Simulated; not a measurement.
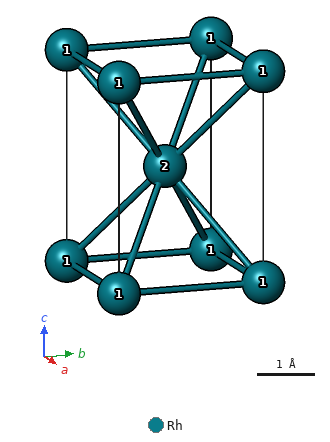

*The starting structure (ball-and-stick view of the cell of the calculation, seen slightly off an axis; atoms are numbered from 1 in the order of the input). An atom can appear more than once, as a periodic image.*

Near neighbours in the periodic cell (some may lie outside the picture): Rh has 12 Rh at 2.69 to 2.76 Å.

# Rh: geometry relaxation

Rh (Immm, 2 atoms in the cell), computed with DFT PBE, scalar-relativistic, plane waves, PAW, no spin polarisation.

The structure derives from a Materials Project entry. It belongs to a series of runs on one base structure; here: uniaxial strain along a, b, c and atoms relaxed: +2.0 %. Figures and captions count atoms from 1; the log counts them from 0 in places.

Log
```
Engine: dft, x86_64-unknown-linux-gnu
Pseudopotentials: kind: paw
Pseudopotential: Rh, paw, valence charge 17, recommended cutoff 420 eV (normal), Rh.paw
Functional definition: PBE
  parameter kappa = 0.804
  parameter beta = 0.06672455060314922
  exchange = pbe_x(kappa = kappa, mu = beta*pi^2/3)
  correlation = pbe_c(beta = beta)
Crystal: 2 atoms, lattice volume = 28.366 Å³
Basis set: ecut = 420 eV, 549 PW (Γ), exchange–correlation on 40×40×54 points (8 copies of the dense FFT grid, shifted against one another)
Bands: 21, of which v1, the nominal top of the filled ones, is band 17 counted from 1 (16 counted from 0)
Symmetry: 16 space group operations
Space group: Immm (ITA 71), of the structure as read, at distance tolerance 3.0e-5 Å
k-points: 968 of 5600
Non-local potential: Rh, projectors of the file, l = 0: 3, l = 1: 2, l = 2: 2, l = 3: 1
PAW form: soft (Blöchl's): semilocal exchange-correlation on the pseudo side does not see the compensation charge
PAW one-centre angular grid: Rh, 590 points (default); XC on 64 Gauss nodes
Initial density: superposition of atomic densities (neutral atoms: chi_scale 0, normalization atom), corrected by the library's trained network
Initial wavefunctions: pseudopotential atomic-orbital guess
Functional: x = pbe(κ = 0.804, μ = 0.2195149727645171), c = pbe(β = 0.06672455060314922)
SCF iter   1: F=—  HF=-12805.769504 eV  |F-HF|=—  |Δ(HF+E_count)|=         —  Δρ=3.18e-3  dr2=6.83e-4  ethr=1.77e-3  ⟨swp⟩=4.7  Hψ=78613  notcnv=0
preconditioner: auto → Kerker (q_TF=auto, 2.812 Å⁻¹)  [metal: Δε(μ)=0.001 eV  Ē_g=7.291 eV  σ=0.100 eV  W_gap=0.01  n_scr=10 (ndim 8)  ℏωp=29.6 eV  f_vac=0.000  D(μ)=2.71/eV (n_scr^D=36)]
SCF iter   2: F=—  HF=-12805.771019 eV  |F-HF|=—  |Δ(HF+E_count)|=   1.51e-3  Δρ=1.69e-3  dr2=1.64e-4  ethr=2.01e-6  ⟨swp⟩=2.8  Hψ=47220  notcnv=0
SCF iter   3: F=—  HF=-12805.771143 eV  |F-HF|=—  |Δ(HF+E_count)|=   1.24e-4  Δρ=3.13e-4  dr2=1.34e-5  ethr=4.83e-7  ⟨swp⟩=2.1  Hψ=29032  notcnv=0
SCF iter   4: F=—  HF=-12805.771156 eV  |F-HF|=—  |Δ(HF+E_count)|=   1.27e-5  Δρ=7.29e-5  dr2=1.23e-6  ethr=3.94e-8  ⟨swp⟩=2.5  Hψ=28548  notcnv=0
iter 5 did not close the SCF: its close was put off for the readings that it lacked (scf_convergence_deferred on its scf_iter line)
SCF iter   5: F=-12805.771155 eV  HF=-12805.771155 eV  |F-HF|=1.63e-8  |Δ(HF+E_count)|=   3.66e-7  Δρ=1.84e-5  dr2=5.70e-8  ethr=3.61e-9  ⟨swp⟩=2.4  Hψ=27045  notcnv=0
SCF iter   6: F=-12805.771155 eV  HF=-12805.771155 eV  |F-HF|=1.46e-10  |Δ(HF+E_count)|=   1.85e-8  Δρ=4.46e-6  dr2=2.05e-9  ethr=1.68e-10  ⟨swp⟩=5.5  Hψ=119197  notcnv=0
SCF 1 converged in 6 iterations: F = -12805.771155 eV  dr2 = 2.05e-9
  greatest PAW one-centre occupation: 1.000 electrons in one spin orbital (limit 2), on the Rh atom at site 1 (counted from 0), in its partial waves of l = 0
relax step   1: F+E_penalty+E_count = -12805.77115523 eV  Δ(F+E_penalty+E_count) = +0.000e0 eV  max|allowed force component| = 1.469e-29 eV/Å  Δτ_max = 0.0000 Å  P = -2.259 GPa  Ω = 28.366 Å³  fix = [a, alpha, beta, gamma]  reactions: a -7.333 GPa  (6 SCF iters, dr2 threshold 1.00e-7 eV, accepted)
Crystal: 2 atoms, lattice volume = 28.393 Å³
Basis set: ecut = 420 eV, 557 PW (Γ), exchange–correlation on 40×40×54 points (8 copies of the dense FFT grid, shifted against one another)
Initial density: handed on by an earlier stage of this run
Initial wavefunctions: those handed on with the density
iter 1 solved again at ethr=3.60e-7 eV; its pass at ethr=3.10e-3 eV (dr2=1.22e-4 eV) is discarded
SCF iter   1: F=—  HF=-12805.771448 eV  |F-HF|=—  |Δ(HF+E_count)|=         —  Δρ=6.80e-4  dr2=2.53e-5  ethr=3.60e-7  ⟨swp⟩=3.2  Hψ=115959  notcnv=0
preconditioner: auto → none  [metal: Δε(μ)=0.002 eV  Ē_g=7.283 eV  σ=0.100 eV  W_gap=0.01  n_scr=6 (ndim 8)  ℏωp=29.6 eV  f_vac=0.000  D(μ)=2.74/eV (n_scr^D=36)]
SCF iter   2: F=—  HF=-12805.771461 eV  |F-HF|=—  |Δ(HF+E_count)|=   1.29e-5  Δρ=2.78e-4  dr2=3.29e-6  ethr=7.45e-8  ⟨swp⟩=1.1  Hψ=21799  notcnv=0
iter 3 did not close the SCF: its close was put off for the readings that it lacked (scf_convergence_deferred on its scf_iter line)
SCF iter   3: F=-12805.771463 eV  HF=-12805.771463 eV  |F-HF|=1.08e-7  |Δ(HF+E_count)|=   1.48e-6  Δρ=6.49e-5  dr2=1.84e-7  ethr=9.67e-9  ⟨swp⟩=1.0  Hψ=20328  notcnv=0
iter 4 did not close the SCF: its close was put off for the readings that it lacked (scf_convergence_deferred on its scf_iter line)
SCF iter   4: F=-12805.771463 eV  HF=-12805.771463 eV  |F-HF|=2.74e-9  |Δ(HF+E_count)|=   1.26e-7  Δρ=5.26e-6  dr2=4.07e-9  ethr=5.41e-10  ⟨swp⟩=2.5  Hψ=35178  notcnv=0
iter 5 did not close the SCF: its close was put off for the readings that it lacked (scf_convergence_deferred on its scf_iter line)
SCF iter   5: F=-12805.771463 eV  HF=-12805.771463 eV  |F-HF|=5.46e-11  |Δ(HF+E_count)|=  9.31e-10  Δρ=1.56e-6  dr2=1.56e-10  ethr=1.20e-11  ⟨swp⟩=2.5  Hψ=34517  notcnv=0
SCF iter   6: F=-12805.771463 eV  HF=-12805.771463 eV  |F-HF|=3.64e-12  |Δ(HF+E_count)|=  7.64e-11  Δρ=2.93e-7  dr2=7.39e-12  ethr=1.00e-12  ⟨swp⟩=4.0  Hψ=94228  notcnv=0
SCF 2 converged in 6 iterations: F = -12805.771463 eV  dr2 = 7.39e-12
relax step   2: F+E_penalty+E_count = -12805.77146296 eV  Δ(F+E_penalty+E_count) = -3.077e-4 eV  max|allowed force component| = 5.916e-29 eV/Å  Δτ_max = 0.0000 Å  P = -2.519 GPa  Ω = 28.393 Å³  energy of the carried Pulay correction = -1.959e-5 eV  fix = [a, alpha, beta, gamma]  reactions: a -7.179 GPa  (6 SCF iters, dr2 threshold 2.00e-7 eV, accepted)
Crystal: 2 atoms, lattice volume = 28.380 Å³
iter 1 solved again at ethr=4.78e-8 eV; its pass at ethr=3.10e-3 eV (dr2=1.63e-5 eV) is discarded
SCF iter   1: F=—  HF=-12805.771538 eV  |F-HF|=—  |Δ(HF+E_count)|=         —  Δρ=2.15e-4  dr2=2.76e-6  ethr=4.78e-8  ⟨swp⟩=3.3  Hψ=113841  notcnv=0
preconditioner: auto → none  [metal: Δε(μ)=0.001 eV  Ē_g=7.288 eV  σ=0.100 eV  W_gap=0.00  n_scr=6 (ndim 8)  ℏωp=29.6 eV  f_vac=0.000  D(μ)=2.73/eV (n_scr^D=36)]
SCF iter   2: F=—  HF=-12805.771551 eV  |F-HF|=—  |Δ(HF+E_count)|=   1.28e-5  Δρ=8.56e-5  dr2=3.21e-7  ethr=8.10e-9  ⟨swp⟩=2.0  Hψ=33610  notcnv=0
iter 3 did not close the SCF: its close was put off for the readings that it lacked (scf_convergence_deferred on its scf_iter line)
SCF iter   3: F=-12805.771551 eV  HF=-12805.771551 eV  |F-HF|=1.02e-8  |Δ(HF+E_count)|=   1.25e-7  Δρ=2.17e-5  dr2=2.21e-8  ethr=9.44e-10  ⟨swp⟩=1.0  Hψ=20328  notcnv=0
iter 4 did not close the SCF: its close was put off for the readings that it lacked (scf_convergence_deferred on its scf_iter line)
SCF iter   4: F=-12805.771551 eV  HF=-12805.771551 eV  |F-HF|=3.75e-10  |Δ(HF+E_count)|=   1.24e-8  Δρ=1.77e-6  dr2=5.42e-10  ethr=6.51e-11  ⟨swp⟩=2.6  Hψ=36827  notcnv=0
iter 5 did not close the SCF: its close was put off for the readings that it lacked (scf_convergence_deferred on its scf_iter line)
SCF iter   5: F=-12805.771551 eV  HF=-12805.771551 eV  |F-HF|=1.82e-12  |Δ(HF+E_count)|=  1.20e-10  Δρ=5.50e-7  dr2=1.75e-11  ethr=1.59e-12  ⟨swp⟩=2.3  Hψ=32351  notcnv=0
SCF iter   6: F=-12805.771551 eV  HF=-12805.771551 eV  |F-HF|=1.82e-12  |Δ(HF+E_count)|=  5.46e-12  Δρ=9.40e-8  dr2=7.44e-13  ethr=1.00e-12  ⟨swp⟩=4.0  Hψ=83986  notcnv=0
SCF 3 converged in 6 iterations: F = -12805.771551 eV  dr2 = 7.44e-13
relax step   3: F+E_penalty+E_count = -12805.77155094 eV  Δ(F+E_penalty+E_count) = -8.799e-5 eV  max|allowed force component| = 1.972e-30 eV/Å  Δτ_max = 0.0000 Å  P = -2.400 GPa  Ω = 28.380 Å³  energy of the carried Pulay correction = -1.038e-5 eV  fix = [a, alpha, beta, gamma]  reactions: a -7.198 GPa  (6 SCF iters, dr2 threshold 2.00e-7 eV, accepted)
Initial wavefunctions: pseudopotential atomic-orbital guess (no wavefunctions were taken with the density)
iter 1 solved again at ethr=2.27e-8 eV; its pass at ethr=3.10e-3 eV (dr2=7.71e-6 eV) is discarded
SCF iter   1: F=—  HF=-12805.771533 eV  |F-HF|=—  |Δ(HF+E_count)|=         —  Δρ=1.68e-4  dr2=1.70e-7  ethr=2.27e-8  ⟨swp⟩=3.3  Hψ=138594  notcnv=0
SCF iter   2: F=—  HF=-12805.771560 eV  |F-HF|=—  |Δ(HF+E_count)|=   2.73e-5  Δρ=8.38e-5  dr2=4.15e-8  ethr=4.99e-10  ⟨swp⟩=1.4  Hψ=23571  notcnv=0
SCF iter   3: F=—  HF=-12805.771565 eV  |F-HF|=—  |Δ(HF+E_count)|=   4.49e-6  Δρ=1.91e-6  dr2=2.34e-10  ethr=1.22e-10  ⟨swp⟩=1.0  Hψ=20328  notcnv=0
SCF iter   4: F=—  HF=-12805.771565 eV  |F-HF|=—  |Δ(HF+E_count)|=   1.10e-9  Δρ=1.77e-7  dr2=2.83e-12  ethr=1.00e-12  ⟨swp⟩=2.7  Hψ=36550  notcnv=0
iter 5 did not close the SCF: its close was put off for the readings that it lacked (scf_convergence_deferred on its scf_iter line)
SCF iter   5: F=-12805.771565 eV  HF=-12805.771565 eV  |F-HF|=0.00e0  |Δ(HF+E_count)|=  3.64e-12  Δρ=5.84e-8  dr2=1.81e-13  ethr=1.00e-12  ⟨swp⟩=1.0  Hψ=20328  notcnv=0
iter 6 did not close the SCF: its close was put off for the readings that it lacked (scf_convergence_deferred on its scf_iter line)
SCF iter   6: F=-12805.771565 eV  HF=-12805.771565 eV  |F-HF|=3.64e-12  |Δ(HF+E_count)|=    0.00e0  Δρ=1.01e-8  dr2=1.37e-14  ethr=1.00e-12  ⟨swp⟩=1.0  Hψ=20328  notcnv=0
iter 7 did not close the SCF: its close was put off for the readings that it lacked (scf_convergence_deferred on its scf_iter line)
SCF iter   7: F=-12805.771565 eV  HF=-12805.771565 eV  |F-HF|=3.64e-12  |Δ(HF+E_count)|=    0.00e0  Δρ=2.01e-9  dr2=2.98e-16  ethr=1.00e-12  ⟨swp⟩=1.0  Hψ=20328  notcnv=0
iter 8 did not close the SCF: its close was put off for the readings that it lacked (scf_convergence_deferred on its scf_iter line)
SCF iter   8: F=-12805.771565 eV  HF=-12805.771565 eV  |F-HF|=1.82e-12  |Δ(HF+E_count)|=    0.00e0  Δρ=5.87e-10  dr2=4.06e-17  ethr=1.00e-12  ⟨swp⟩=1.0  Hψ=20328  notcnv=0
SCF iter   9: F=-12805.771565 eV  HF=-12805.771565 eV  |F-HF|=1.82e-12  |Δ(HF+E_count)|=  1.82e-12  Δρ=5.06e-11  dr2=1.54e-19  ethr=1.00e-12  ⟨swp⟩=1.1  Hψ=44712  notcnv=0
SCF 4 converged in 9 iterations: F = -12805.771565 eV  dr2 = 1.54e-19
relax step   4: F+E_penalty+E_count = -12805.77156468 eV  Δ(F+E_penalty+E_count) = -1.374e-5 eV  max|allowed force component| = 2.978e-29 eV/Å  Δτ_max = 0.0000 Å  P = -2.400 GPa  Ω = 28.380 Å³  fix = [a, alpha, beta, gamma]  reactions: a -7.198 GPa  stress off target by 6.30e-3 GPa on what of the cell is left free  SCF on the basis re-selected at this cell (its energy is not comparable with the rows above)  (9 SCF iters)
```

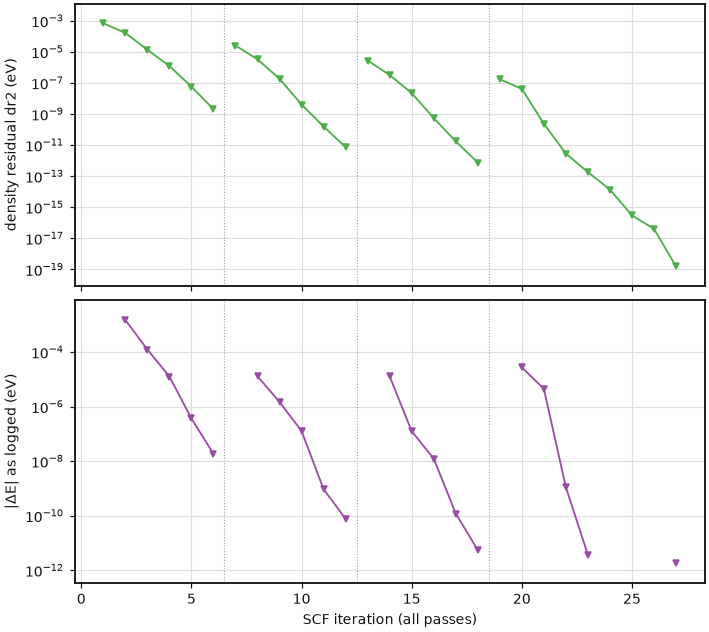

*Convergence of the self-consistent field: density residual dr2 and size of the energy change against the SCF iteration. The dotted lines part the SCF passes of the relaxation: geometry steps, rejected trials and re-solves on a re-selected basis.*

The passes take 6, 6, 6 and 9 iterations.

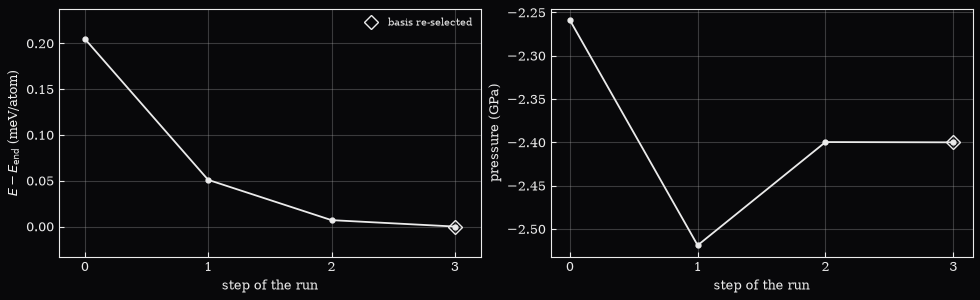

*Progress of the relaxation, step by step (the first geometry is step 0 here and step 1 in the log).*

No atom moves by more than 0.005 Å relative to the cell. Among the contacts that change: Rh1–Rh1 2.695 → 2.703 Å. The space group stays Immm (No. 71). Over 2 geometry steps the energy falls by 0.2 meV per atom. All forces vanish by symmetry, so only the cell relaxes. Pressure: −2.26 GPa at the start and −2.40 GPa at the end. A last SCF at the same geometry on a re-selected plane-wave basis shifts the energy by next to nothing (0.0 meV per atom). (Atoms are counted from 1 in the order of the input.)

```
basis re-selected at this cell: Δ(F+E_penalty+E_count) = -1.374e-5 eV, ΔP = -0.000 GPa vs the last step (what re-selecting the basis moved, of the pressure what is left beyond the Pulay correction that the steps carried, after the strain that the cell walked since its last selection, with what the two solves' SCF thresholds leave and, on support functions, any second-order correction that the steps lacked; it is no measure of the basis error at this ecutwfc). This SCF's stress stands 6.30e-3 GPa from its target on what of the cell is left free (relax.cell.stress_tol is 1.50e-2 GPa) and its largest allowed force component is 2.98e-29 eV/Å (relax.f_tol is 8.00e-3 eV/Å): within both
SCF converged after 9 iterations
Free energy (F): -12805.771565 eV
Harris-Foulkes:  -12805.771565 eV  (|F-HF|=1.82e-12)
Internal energy: -12805.757935 eV  (E = F + TS)
E sigma→0 (E₀):  -12805.764750 eV
Entropy (-TS):   -0.013629 eV (-6.815 meV/atom)
Fermi energy:    21.495842 eV
--- Per-component energies (eV) ---
  E_band       = -196.776302
  E_kinetic    = 1144.992485
  E_local      = -3204.359574  (includes V_loc(G=0)·N_el)
  E_nonlocal   = 709.119061
  E_hartree    = 1125.952932
  E_xc         = -443.261628
  E_vxc        = -556.405588  (∫ρ·V_xc dr)
  E_paw        = -7173.709115  (= ΣΔE_a)
  E_vpaw       = -542.030278  (= ΣTr[D̂ρ^β])
  E_aug_tail   = 0.001728  (compensation charges beyond the density's cutoff)
  E_ewald      = -4964.493824
  E_smearing   = -0.013629  (= −TS)
  E_closure    = 0.000000  (closes the sum)
  Σ components = -12805.771565   (vs F -12805.771565, Δ=0.00e0)
--- Forces (eV/Å), atoms counted from 1 ---
  atom   1  Rh    -0.00000000    -0.00000000     0.00000000
  atom   2  Rh     0.00000000    -0.00000000     0.00000000
  max |Σ_I F_I| component: 2.92e-29 eV/Å
--- Stress (GPa, compression-positive) ---
       -3.602082      -3.595781       0.000000
       -3.595781      -3.602082       0.000000
        0.000000       0.000000       0.004498
  P = ⅓ Tr σ = -2.3999 GPa (-23.999 kbar)
--- Band table (eV; the first three rows and the last of 968) ---
  k-point 0: bands = ["-57.2853", "-57.1501", "-25.4077", "-25.0598", "-25.0401", "-24.7966", "-24.7940", "-24.7847", "13.7668", "15.4685", "15.8162", "18.3893", "18.6384", "18.6663", "20.4506", "20.6600", "22.0016", "22.4338", "22.4554", "24.9594", "33.6652"]
  k-point 1: bands = ["-57.2836", "-57.1518", "-25.4004", "-25.0565", "-25.0370", "-24.7999", "-24.7971", "-24.7930", "13.8354", "15.5055", "15.8453", "18.4239", "18.6206", "18.6712", "20.4681", "20.6137", "21.9798", "22.3575", "22.3708", "24.6677", "34.0133"]
  k-point 2: bands = ["-57.2786", "-57.1568", "-25.3789", "-25.0469", "-25.0281", "-24.8176", "-24.8098", "-24.8064", "14.0377", "15.6121", "15.9317", "18.4879", "18.5270", "18.7691", "20.4799", "20.5199", "21.9159", "22.1321", "22.1413", "23.9187", "34.6061"]
  k-point 967: bands = ["-57.1560", "-57.1560", "-25.2540", "-25.2540", "-25.1853", "-25.1853", "-25.0399", "-25.0399", "16.7633", "16.7633", "17.7928", "17.7928", "17.9427", "17.9427", "20.3871", "20.3871", "22.3575", "22.3575", "30.8715", "30.8715", "30.9404"]
--- Relaxed structure (3 steps of the walk, 3 accepted, 1 SCFs on fresh bases) ---
  F+E_penalty+E_count = -12805.77156468 eV   max|allowed force component| = 2.978e-29 eV/Å   (the final SCF, on the basis selected at the relaxed cell)
  cell:  # Å, volume = 28.3797 Å³
    - [1.9532683261999997, 1.9532683261999997, 0.0]
    - [-1.9113656624990423, 1.9113656624990423, 0.0]
    - [0.0, 0.0, 3.8007702184404537]
  atoms:
    - { symbol: Rh, position: [0.0, 0.0, 0.0] }
    - { symbol: Rh, position: [0.49999999999999994, 0.5, 0.49999999999999994] }
```

Trajectory as extended XYZ (Å, eV, eV/Å), 4 frames, from step=1 to step=4
```
2
Lattice="1.9533 1.9533 0.0000 -1.9054 1.9054 0.0000 0.0000 0.0000 3.8108" Properties=species:S:1:pos:R:3:forces:R:3 step=1 energy=-12805.77116 pressure_GPa=-2.26
Rh    0.0000    0.0000    0.0000    0.0000   0.0000   0.0000
Rh    0.0239    1.9293    1.9054    0.0000   0.0000   0.0000
2
Lattice="1.9533 1.9533 0.0000 -1.9141 1.9141 0.0000 0.0000 0.0000 3.7971" Properties=species:S:1:pos:R:3:forces:R:3 step=2 energy=-12805.77146 pressure_GPa=-2.52
Rh    0.0000    0.0000    0.0000    0.0000   0.0000   0.0000
Rh    0.0196    1.9337    1.8986    0.0000   0.0000   0.0000
2
Lattice="1.9533 1.9533 0.0000 -1.9114 1.9114 0.0000 0.0000 0.0000 3.8008" Properties=species:S:1:pos:R:3:forces:R:3 step=3 energy=-12805.77155 pressure_GPa=-2.40
Rh    0.0000    0.0000    0.0000    0.0000   0.0000   0.0000
Rh    0.0210    1.9323    1.9004    0.0000   0.0000   0.0000
2
Lattice="1.9533 1.9533 0.0000 -1.9114 1.9114 0.0000 0.0000 0.0000 3.8008" Properties=species:S:1:pos:R:3:forces:R:3 step=4 energy=-12805.77156 pressure_GPa=-2.40
Rh    0.0000    0.0000    0.0000    0.0000   0.0000   0.0000
Rh    0.0210    1.9323    1.9004    0.0000   0.0000   0.0000
```

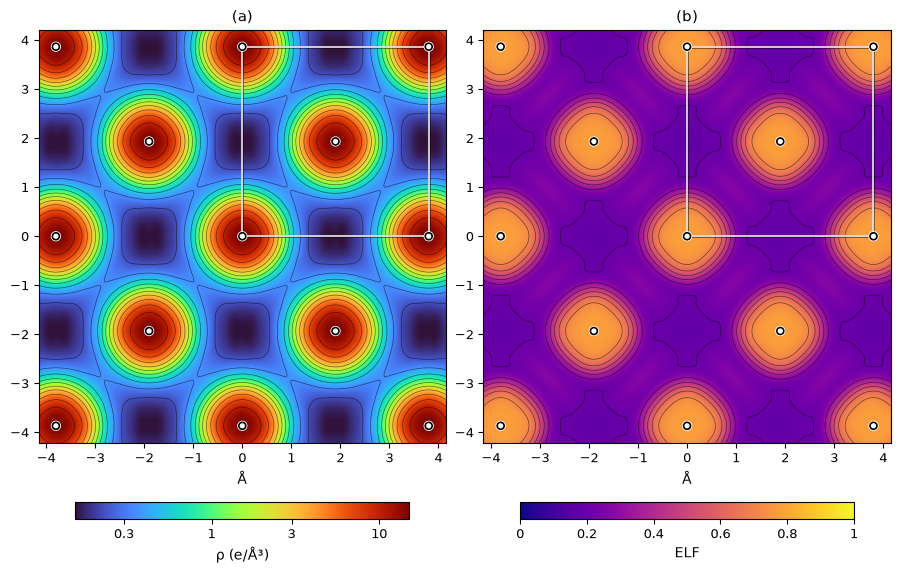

*(a) valence charge density (pseudo); (b) ELF on the (110) plane of the conventional cell. Circles mark the nuclei in the plane (Rh).*

Atoms in the plane: Rh. Rh–Rh (2.71 Å): ρ is about 0.36 e/Å³ halfway; the ELF is about 0.25 at the midpoint (no shared electron pair). Away from the nuclei the density in this plane falls to 0.15 e/Å³ at its lowest. The strong features right at Rh lie inside the PAW spheres (semicore, d or f shells) and say nothing about bonding. The plotted fields are those of the smooth pseudo-waves, so they aren't physical inside the PAW spheres.

This output came from the following input.

The input
```yaml
crystal:
  lattice:
    - [1.9532683262, 1.9532683262, 0.0]
    - [-1.9053941025, 1.9053941025, 0.0]
    - [0.0, 0.0, 3.8107882051]
  atoms:
    - { symbol: Rh, position: [0.0, 0.0, 0.0] }
    - { symbol: Rh, position: [0.5, 0.5, 0.5] }
basis:
  ecutwfc: 420
kpoints:
  mp_grid: { grid: [20, 20, 14] }
hamiltonian:
  xc: pbe
scf:
  occupations: { method: gaussian, width: 0.1 }
output:
  forces: true
  stress: true
  eigenvalues: true
  write_density: true
  write_potential: true
  elf: true
  volumetric_format: npy
relax:
  adjacent_minimum: "off"
  f_tol: 0.008
  max_steps: 40
  cell: { stress_tol: 0.015, fix: [a, angles] }
```

Launch command:
```bash
dft run input.yaml --threads 1 --pin off --max-ram 2560MiB --backend cpu --events-out ev --progress --plain --runs-dir out
```

Key numbers

| quantity | value |
| --- | --- |
| outcome | converged |
| space group (tolerance 0.01 Å) | Immm (71) |
| electrons treated | 34 |
| free energy | −12805.7716 eV |
| Fermi energy | 21.496 eV |
| gap on the k-point mesh | none (metallic) |
| pressure | −2.40 GPa |
| final volume | 28.38 Å³ |
| largest force (length of the vector) at the end | under 0.001 eV/Å |
| final cell | a = 2.762 Å, b = 2.703 Å, c = 3.801 Å, α = 90.00°, β = 90.00°, γ = 90.00° |
| hardware | 1 thread of AMD EPYC (Zen 3), 189 GiB of memory available, shared host |
| wall time | 3.8 min |
| peak memory | 0.76 GiB |
